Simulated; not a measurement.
# MgO: phonon calculation

- system: MgO (Fm-3m, 2 atoms in the cell)
- method: DFT PBEsol, scalar-relativistic, plane waves, PAW, no spin polarisation

The structure derives from an entry of the Crystallography Open Database. It belongs to a series of runs on one base structure; here: zone-centre phonons at 4 GPa.

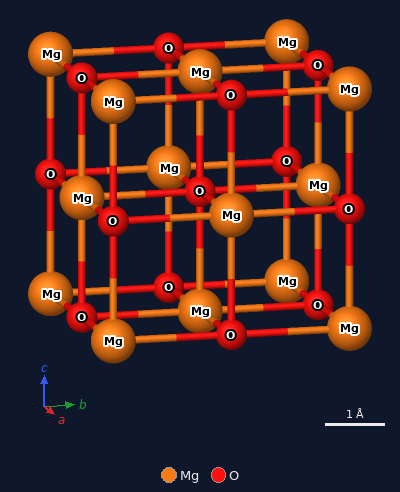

**Figure 1.** The input geometry (ball-and-stick view of the cell 4 times as large as that of the calculation, set on its symmetry axes, seen slightly off an axis).

Summary:

```tsv
quantity	value
outcome	converged
space group (tolerance 0.01 Å)	Fm-3m (225)
electrons treated	16
free energy	−2475.8660 eV
Fermi energy	8.298 eV
gap on the k-point mesh	4.86 eV
ε∞ (xx, yy, zz)	3.22, 3.22, 3.22
Born charges (mean of the diagonal)	Mg1 (1.97 e); O2 (−1.97 e)
hardware	1 thread of AMD EPYC (Zen 3), 189 GiB of memory available, shared host
wall time	21 s
peak memory	0.39 GiB
```

Input file:
```yaml
crystal:
  lattice:
    - [0.0, 2.0901831265, 2.0901831265]
    - [2.0901831265, 0.0, 2.0901831265]
    - [2.0901831265, 2.0901831265, 0.0]
  atoms:
    - { symbol: Mg, position: [0.0, 0.0, 0.0] }
    - { symbol: O, position: [0.5, 0.5, 0.5] }
basis:
  ecutwfc: 420
kpoints:
  mp_grid: { grid: [10, 10, 10] }
hamiltonian:
  xc: pbesol
scf:
  occupations: { method: fixed }
output:
  eigenvalues: true
phonons:
  method: dfpt
  dielectric: true
  rigid_motions: translations
  eigenvectors: true
```

Command:
```bash
dft run input.yaml --threads 1 --pin off --max-ram 3072MiB --backend cpu --events-out ev --progress --plain --runs-dir out
```

Output:
```
Engine: dft, x86_64-unknown-linux-gnu
Pseudopotentials: kind: paw
Pseudopotential: Mg, paw, valence charge 10, recommended cutoff 420 eV (normal), Mg.paw
Pseudopotential: O, paw, valence charge 6, recommended cutoff 420 eV (normal), O.paw
Functional definition: PBEsol
  exchange = pbesol_x
  correlation = pbesol_c
Crystal: 2 atoms, lattice volume = 18.263 Å³
Basis set: ecut = 420 eV, 339 PW (Γ), exchange–correlation on 40×40×40 points (8 copies of the dense FFT grid, shifted against one another)
Bands: 12, of which v1, the nominal top of the filled ones, is band 8 counted from 1 (7 counted from 0)
Symmetry: 48 space group operations
k-points: 102 of 1000 (irreducible under 8 space group operations, time reversal used)
Non-local potential: Mg, projectors of the file, l = 0: 3, l = 1: 2, l = 2: 1
Non-local potential: O, projectors of the file, l = 0: 2, l = 1: 2, l = 2: 1
PAW form: soft (Blöchl's): semilocal exchange-correlation on the pseudo side does not see the compensation charge
PAW frozen core: Mg, regenerated for the run's functional, and the local potential with it (the file was generated under x = pbe(κ = 0.804, μ = 0.2195149727645171), c = pbe(β = 0.06672455060314922))
PAW frozen core: O, regenerated for the run's functional, and the local potential with it (the file was generated under x = pbe(κ = 0.804, μ = 0.2195149727645171), c = pbe(β = 0.06672455060314922))
PAW one-centre angular grid: Mg, 110 points (default); XC on 64 Gauss nodes
PAW one-centre angular grid: O, 110 points (default); XC on 64 Gauss nodes
Initial density: superposition of atomic densities (neutral atoms: chi_scale 0, normalization atom), corrected by the library's trained network
Initial wavefunctions: pseudopotential atomic-orbital guess
Functional: x = pbesol(κ = 0.804, μ = 0.12345679012345678), c = pbesol(β = 0.046)
SCF iter   1: F=—  HF=-2475.875880 eV  |F-HF|=—  |Δ(HF+E_count)|=         —  Δρ=1.50e-2  dr2=3.23e-2  ethr=1.77e-3  ⟨swp⟩=4.8  Hψ=6386  notcnv=0  defer=183
preconditioner: auto → none  [insulator: Δε(μ)=4.729 eV  Ē_g=18.550 eV  n_scr=8 (ndim 8)  ℏωp=24.6 eV  f_vac=0.000  ε∞_Penn≈2.8]
SCF iter   2: F=—  HF=-2475.867745 eV  |F-HF|=—  |Δ(HF+E_count)|=   8.13e-3  Δρ=6.88e-3  dr2=5.54e-3  ethr=2.02e-4  ⟨swp⟩=2.1  Hψ=2525  notcnv=0  defer=199
SCF iter   3: F=—  HF=-2475.865967 eV  |F-HF|=—  |Δ(HF+E_count)|=   1.78e-3  Δρ=8.90e-4  dr2=7.41e-5  ethr=3.46e-5  ⟨swp⟩=2.0  Hψ=1761  notcnv=0  defer=202
SCF iter   4: F=—  HF=-2475.865948 eV  |F-HF|=—  |Δ(HF+E_count)|=   1.88e-5  Δρ=1.54e-4  dr2=1.71e-6  ethr=4.63e-7  ⟨swp⟩=2.0  Hψ=1674  notcnv=0  defer=147
SCF iter   5: F=—  HF=-2475.865950 eV  |F-HF|=—  |Δ(HF+E_count)|=   1.85e-6  Δρ=2.31e-5  dr2=3.95e-8  ethr=1.07e-8  ⟨swp⟩=2.7  Hψ=2138  notcnv=0  defer=1
SCF iter   6: F=—  HF=-2475.865950 eV  |F-HF|=—  |Δ(HF+E_count)|=   4.33e-8  Δρ=2.42e-6  dr2=2.71e-10  ethr=2.47e-10  ⟨swp⟩=2.5  Hψ=1960  notcnv=0  defer=1
SCF iter   7: F=-2475.865950 eV  HF=-2475.865950 eV  |F-HF|=5.46e-12  |Δ(HF+E_count)|=  4.29e-10  Δρ=2.63e-7  dr2=5.21e-12  ethr=1.00e-12  ⟨swp⟩=7.8  Hψ=6563  notcnv=0
SCF 1 converged in 7 iterations: F = -2475.865950 eV  dr2 = 5.21e-12
  greatest PAW one-centre occupation: 1.000 electrons in one spin orbital (limit 2), on the Mg atom at site 0 (counted from 0), in its partial waves of l = 0
```

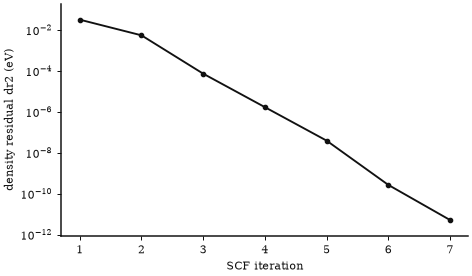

**Figure 2.** Convergence of the self-consistent field: density residual dr2 against the SCF iteration. The residual falls at every step.

```
NSCF: frozen V_eff on 2 k-points
DFPT response loops at Γ: preconditioner auto → none (the input reference at scf.mixing.eps_inf says where Resta's filter doesn't serve); β = 0.50; Broyden in place of MSR1
SCF converged after 7 iterations
Free energy (F): -2475.865950 eV
Harris-Foulkes:  -2475.865950 eV  (|F-HF|=5.46e-12)
Internal energy: -2475.865950 eV  (E = F + TS)
E sigma→0 (E₀):  -2475.865950 eV
Fermi energy:    8.298029 eV
--- Per-component energies (eV) ---
  E_band       = -287.355532
  E_kinetic    = 255.659906
  E_local      = -1586.663389  (includes V_loc(G=0)·N_el)
  E_nonlocal   = 143.793660
  E_hartree    = 547.571797
  E_xc         = -104.140239
  E_vxc        = -134.198937  (∫ρ·V_xc dr)
  E_paw        = -433.041648  (= ΣΔE_a)
  E_vpaw       = -61.092977  (= ΣTr[D̂ρ^β])
  E_aug_tail   = 0.002548  (compensation charges beyond the density's cutoff)
  E_ewald      = -1299.142735
  E_core_change = 0.094150  (= ΣΔE_core)
  E_smearing   = -0.000000  (= −TS)
  E_closure    = 0.000000  (closes the sum)
  Σ components = -2475.865950   (vs F -2475.865950, Δ=0.00e0)
--- Band table (eV; the first three rows and the last of 102) ---
  k-point 0: bands = ["-63.4789", "-30.3909", "-30.3909", "-30.3909", "-9.0144", "8.2980", "8.2980", "8.2980", "13.1531", "24.0994", "24.0994", "24.0994"]
  k-point 1: bands = ["-63.4780", "-30.4004", "-30.3919", "-30.3919", "-8.8985", "7.6321", "8.2275", "8.2275", "13.7843", "22.8143", "24.3466", "24.3466"]
  k-point 2: bands = ["-63.4755", "-30.4252", "-30.3943", "-30.3943", "-8.5799", "6.2729", "8.0479", "8.0479", "14.9744", "21.3036", "24.8572", "24.8572"]
  k-point 101: bands = ["-63.4656", "-30.4564", "-30.4408", "-30.4256", "-7.3102", "4.8524", "5.6824", "6.5061", "19.2741", "20.3157", "20.5348", "24.4137"]
--- Phonons (Γ-DFPT): 2 representative perturbations + reference, on 102 of 1000 k-points (Σ response iterations 6) ---
  k mesh reduced under 8 symmetry operations, with k and −k counted as one. Each operation leaves every solved perturbation unchanged. A smaller set is not considered because the run solves the response to a homogeneous field
  ASR residual: 1.562e-4 → 0.000e0 eV/Å²; symmetrization residual: 9.488e-8 eV/Å²
  ASR residual per site (eV/Å²): 1.08e-4 1.56e-4
  Γ frequencies (cm⁻¹): 0.00 0.00 0.00 410.11 410.11 410.11
  ε∞ (high-frequency dielectric tensor):
        3.217046    -0.000000     0.000000
        0.000000     3.217046    -0.000000
        0.000000     0.000000     3.217046
  ε⁰ (static dielectric tensor: ions relaxed, cell fixed):
        9.660768     0.000000     0.000000
        0.000000     9.660768     0.000000
        0.000000     0.000000     9.660768
  ε⁰ − ε∞ (ionic part):
        6.443722     0.000000     0.000000
        0.000000     6.443722     0.000000
        0.000000     0.000000     6.443722
  softest optical mode at Γ: 410.11 cm⁻¹; the repairs (sum rule, projections) moved no ω² at Γ by more than (1.63 cm⁻¹)²
  Born effective charges Z* (e; rows j = field, columns β = displacement):
    site 0:
         1.97001    0.00000    0.00000
         0.00000    1.97001    0.00000
         0.00000   -0.00000    1.97001
    site 1:
        -1.97001   -0.00000   -0.00000
         0.00000   -1.97001   -0.00000
         0.00000    0.00000   -1.97001
  Z* charge neutrality: 2.306e-6 e pre-enforcement
  k-mesh period / interband length: 29.6 Å / 1.40 Å = 21.05 at k = (0.0000, 0.0000, 0.0000), direct gap 4.855 eV — 14 or more, which is no proof of convergence
  optical modes at Γ without the LO–TO term, one row a degenerate level:
      ω (cm⁻¹)  modes    IR ((D/Å)²/amu)
        410.11      3            27.8407
  optical modes at Γ + LO–TO along q̂ = [1.0000, 0.0000, 0.0000]:
      ω (cm⁻¹)  modes    IR ((D/Å)²/amu)
        410.11      2            18.5605
        710.68      1             9.2802
  optical modes at Γ + LO–TO along q̂ = [0.0000, 1.0000, 0.0000]:
      ω (cm⁻¹)  modes    IR ((D/Å)²/amu)
        410.11      2            18.5605
        710.68      1             9.2802
  optical modes at Γ + LO–TO along q̂ = [0.0000, 0.0000, 1.0000]:
      ω (cm⁻¹)  modes    IR ((D/Å)²/amu)
        410.11      2            18.5605
        710.68      1             9.2802
```

File optical_modes.tsv:
```
# format = dft-optical-modes/1
# cell_volume_ang3 = 1.826345790973303e1
# eps_inf = 3.217046312040765e0 -4.108650548026103e-33 1.8488927466117464e-32 2.0029671421627253e-32 3.217046312040765e0 -2.567906592516314e-34 0e0 0e0 3.217046312040765e0
# One row of degenerate optical modes each, rigid motions of the cell and of its bodies left out; wavenumber_inv_cm is that of the modes' mean omega^2, negative where that is. nan stands for what is not given.
# A row whose q is 0 0 0 is without the LO-TO term; the others hold that term of the approach to the zone centre along q, a Cartesian unit vector.
# oscillator_strength: the sum of Re conj(p) p^T over the row's modes, p that of Z* e/sqrt(mass) over the atoms, about the cell's centre of mass, e the mode's unit eigenvector; ir_intensity: its trace, 23.0708 in its unit to 1 in that of the other. The rows at q 0 0 0 hold the undamped dielectric function at nu cm^-1, of a cell of V A^3: eps_inf + (4.92064e7/V) sum oscillator_strength/(nu_row |nu_row| - nu^2). That is of the vibrations: a cell of net charge Q e and mass M amu holds -(4.92064e7/V) Q^2/(M nu^2) besides, of its free fall, and where the turns of a body are left out the sum lacks their strength.
# q_x	q_y	q_z	wavenumber_inv_cm	degeneracy	ir_intensity[(D/angstrom)^2/amu]	oscillator_strength_xx[e^2/amu]	oscillator_strength_xy[e^2/amu]	oscillator_strength_xz[e^2/amu]	oscillator_strength_yy[e^2/amu]	oscillator_strength_yz[e^2/amu]	oscillator_strength_zz[e^2/amu]
0e0	0e0	0e0	4.1010926402701455e2	3	2.784072824296925e1	4.0225100986696777e-1	9.700170442524807e-34	4.194668299470182e-34	4.0225100986696793e-1	-8.326672684688674e-17	4.0225100986696777e-1
1e0	0e0	0e0	4.1010926402701443e2	2	1.856048549531283e1	2.776588399207487e-66	9.700170442524804e-34	4.1946682994701836e-34	4.0225100986696777e-1	2.7755575615628914e-17	4.0225100986696766e-1
1e0	0e0	0e0	7.106843564310992e2	1	9.280242747656414e0	4.0225100986696777e-1	0e0	0e0	0e0	0e0	0e0
0e0	1e0	0e0	4.101092640270145e2	2	1.856048549531283e1	4.0225100986696777e-1	4.657017326737051e-50	4.194668299470184e-34	4.9581264964019116e-33	4.465883328330286e-17	4.022510098669676e-1
0e0	1e0	0e0	7.106843564310994e2	1	9.280242747656427e0	2.3391689344708014e-66	9.700170442524812e-34	-6.127328380644421e-49	4.022510098669683e-1	-2.5409079598185105e-16	1.6050210196872472e-31
0e0	0e0	1e0	4.101092640270145e2	2	1.856048549531283e1	4.0225100986696777e-1	9.700170442524804e-34	-3.1495557996514646e-50	4.0225100986696777e-1	-1.3060718969309256e-17	4.2406948848105955e-34
0e0	0e0	1e0	7.106843564310992e2	1	9.28024274765641e0	4.374194647366868e-67	-4.657017326737048e-50	4.194668299470182e-34	4.9581264964019116e-33	-4.465883328330286e-17	4.022510098669676e-1
```

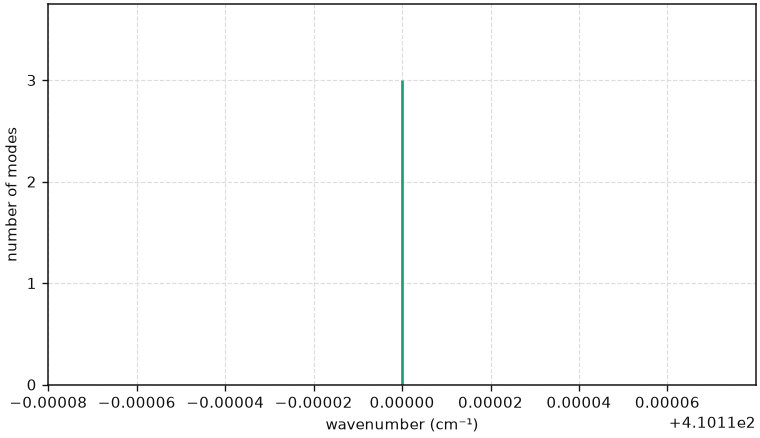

**Figure 3.** Optical phonons at the zone centre (no LO–TO term); neighbouring modes closer than 3 cm⁻¹ are counted in one stick. 3 modes from 410 to 410 cm⁻¹, none imaginary.

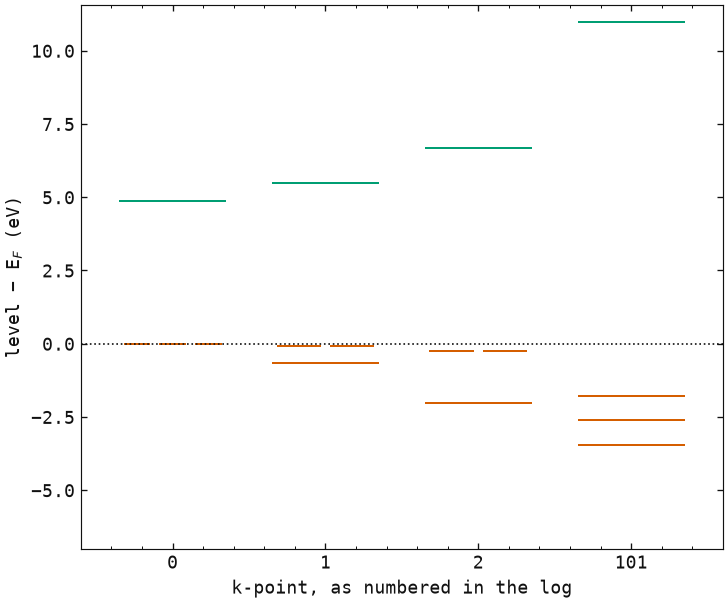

**Figure 4.** Kohn–Sham levels near the Fermi level (dotted) at the few k-points that the log prints; levels within 0.02 eV of each other stand side by side. Among these points the highest filled and lowest empty levels are 4.86 eV apart, which is the gap on the mesh.
